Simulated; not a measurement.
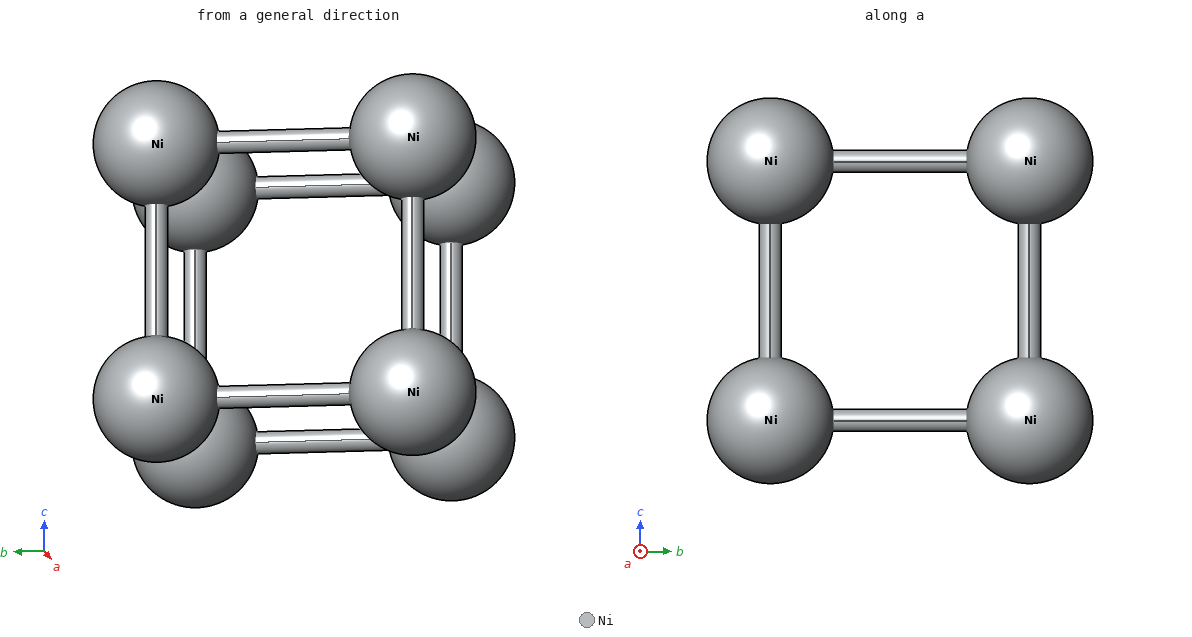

Ball-and-stick drawing of the structure, looking from a general direction and along the a axis. The wireframe shows the conventional unit cell.

Lattice: a = 2.197 Å, b = 2.197 Å, c = 2.197 Å, α = 90.00°, β = 90.00°, γ = 90.00°.

Treated as bonds: Ni–Ni up to 2.46 Å (cut-off distances).

Q: How many atoms are there in one cell?

A: 1 (nickel), counting shared atoms by their share.

Q: Space group?

A: Pm-3m (No. 221), with Ni on 1a.

Q: Which prototype does it follow?

A: Simple cubic (α-Po type).

Q: How far does the bonding extend?

A: The bonds build a three-dimensional framework.

Starting structure: a structure listed in the Materials Project. The cell was then strained or its atoms displaced on purpose. The program was used for an electronic-structure calculation on it.

At this level of theory the cell isn't at rest (compressed, at 28 GPa), so its distances can differ from those at equilibrium, the more so the softer the solid.

The PBEsol single point behind this took 20 s of wall time on one thread of Intel Xeon Platinum 8259CL (Skylake/Cascade Lake), with a peak memory of 0.5 GiB. The host was shared, so the time is rough. The program was a development build.
